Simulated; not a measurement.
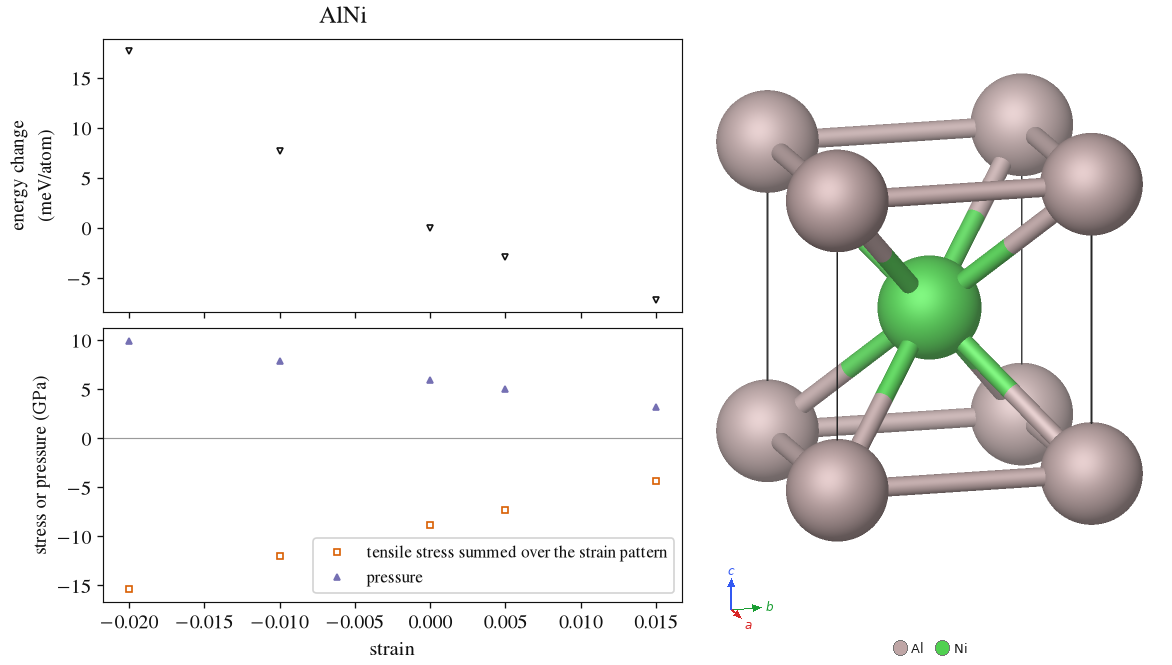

The picture above shows the energy change, tensile stress summed over the strain pattern and pressure against strain for AlNi, space group Cmmm (No. 65). The cell is drawn beside the plot.

Structure:
```
CELL_PARAMETERS angstrom
1.93869 -1.95319 0.00000
1.93869 1.95319 0.00000
0.00000 0.00000 3.09943
ATOMIC_POSITIONS crystal
Al 0.00000 0.00000 0.00000
Ni 0.50000 0.50000 0.50000
```

Calculation: homogeneous strain of a crystal along one Voigt pattern with engineering shear, fractional coordinates fixed, by plane-wave density functional theory with PAW datasets, free energies less that of the undisturbed cell, pressure positive in compression; scalar-relativistic. Level: PBE, no spin polarisation.

- wave cutoff: 420 eV
- k mesh: 18×18×16
- occupations: Gaussian
- smearing width: 0.15 eV
- k shift: (0, 0, 0) (mesh steps)
- start: as given
- strain pattern: (1, 0, 0, 0, 0, 0) (xx yy zz yz xz xy with engineering shear)

### Does the undistorted structure sit at the bottom of the curve?

No: the energy falls towards positive values, so the start isn't a stationary minimum along this path.

### What does the energy change do across the range?

It falls from 17.67 meV/atom at strain −0.020 to −7.21 meV/atom at 0.015.

### How does the tensile stress summed over the strain pattern vary with strain?

It rises from −15.4 GPa at strain −0.020 to −4.3 GPa at 0.015.

Note: no spin polarisation, a magnetic state may lie lower; reference crystal is not relaxed.

Run times: 5 of the runs behind this (PBE single point; inputs of 2 atoms) needed 15 s of wall time each, on one thread (processor not recorded). The program was a development build.
